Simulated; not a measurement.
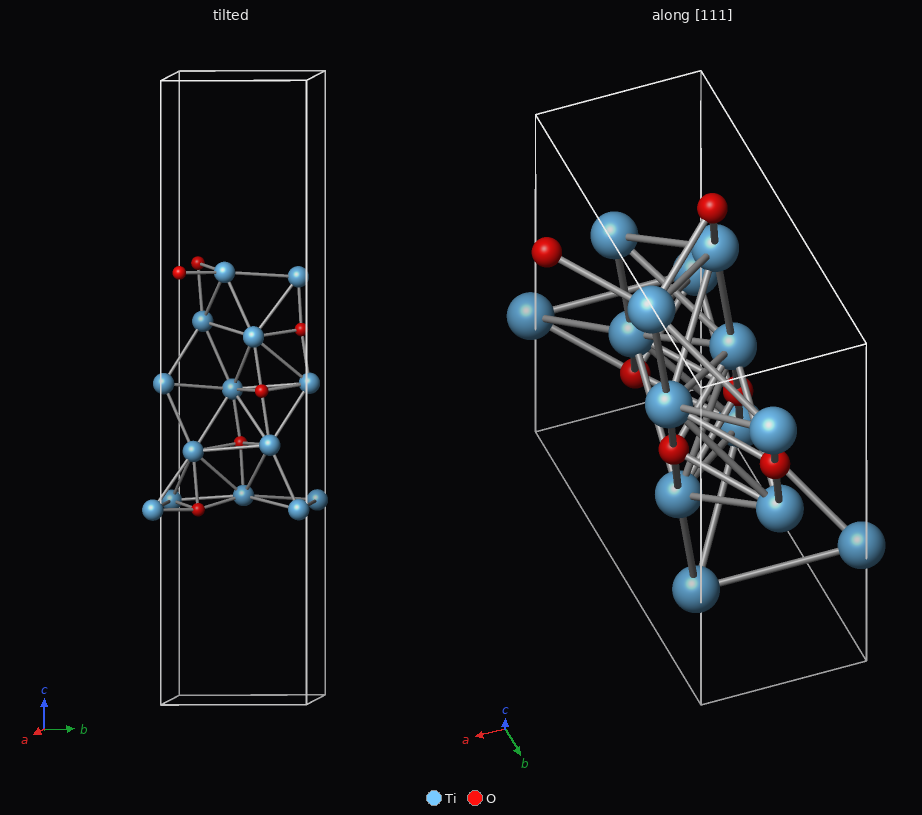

View slightly off an axis and along [111], drawn as a ball-and-stick model. The simulation cell is outlined; an atom on or near a face, edge or corner is repeated at each equivalent position. Cell: a = 2.979 Å, b = 5.654 Å, c = 24.397 Å, α = 90.00°, β = 90.00°, γ = 105.27°.

What structure is drawn here?

This is Ti$_{2}$O. It has 15 atoms to the cell (10 Ti, 5 O).

It goes back to a structure based on an entry of the Crystallography Open Database, from which, or from its relaxed cell, a slab was cut. The atoms were relaxed in a fixed cell with DFT PBE, scalar-relativistic, plane waves, PAW.

Cost: the PBE relaxation behind this took 13 min of wall time on 2 threads of Intel Xeon Platinum 8259CL (Skylake/Cascade Lake). Shared host; development build.
